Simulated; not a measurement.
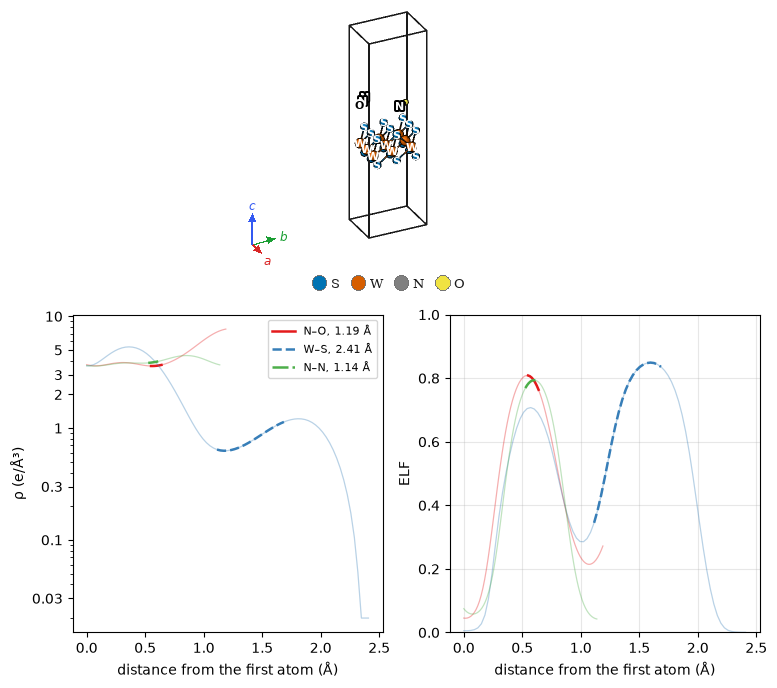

W9S18N4O2 (slab). Valence charge density (pseudo) and electron localisation function along straight lines between neighbouring atoms. Thin, pale parts lie inside the atomic spheres. The structure is drawn too.

Method: DFT PBE+D3(BJ), scalar-relativistic, plane waves, PAW.

Core electrons are frozen (PAW), and the valence fields are smoothed inside the atomic spheres.

> What can be read from the curves?

N–O (1.19 Å): the density is about 3.6 e/Å³ at the midpoint; the ELF peaks at about 0.80 between the atoms (inside overlapping PAW spheres, so only a guide): a covalent bond.
W–S (2.41 Å): the density is about 0.63 e/Å³ at the midpoint; the ELF peaks at about 0.85 in the valence shell of S, 0.8 Å from its nucleus, and is about 0.50 at the midpoint.
N–N (1.14 Å): the density is about 3.9 e/Å³ at the midpoint; the ELF peaks at about 0.80 between the atoms (inside overlapping PAW spheres, so only a guide): a multiple bond.

Time and hardware: the PBE+D3(BJ) relaxation behind this (33 atoms in its input) took 26 min of wall time on 4 threads of Intel Xeon at 2.5 GHz (Skylake/Cascade Lake), with a peak memory of 4.4 GiB. The host was shared, so the time is rough. The program was a development build.
